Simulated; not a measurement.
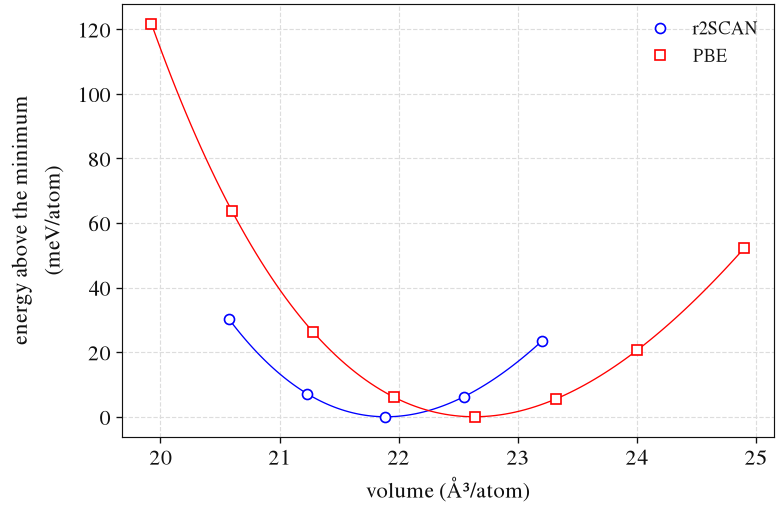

**Figure.** Energy above the minimum against volume, with one curve for each functional, for In₂Pt (space group Fm-3m).

Settings that differ: r2SCAN: wave cutoff 500 eV; PBE: wave cutoff 420 eV.

The fitted equilibrium volumes, smallest first, are r2SCAN 21.89, PBE 22.64 Å³/atom. The fitted bulk moduli, smallest first, are PBE 91, r2SCAN 108 GPa.

How it was computed, with an electronic-structure code: third-order Birch-Murnaghan fit to density functional energies at scaled volumes of the given relaxed cell, shape and atoms relaxed at each volume (as far as symmetry leaves them free); energies count from the fitted minimum; plane waves with PAW datasets, Γ-centred k mesh. All runs: no spin polarisation.

| setting | value |
| --- | --- |
| k mesh | 12×12×12 |
| occupations | Gaussian |
| smearing width | 0.1 eV |

Cost: 13 of the runs behind this (inputs of 3 atoms) needed 4.7 to 90 s of wall time each (median 6.7 s), on one thread of Arm Neoverse V1 or Arm Neoverse V2. The hosts were shared with other jobs. The program was a development build.
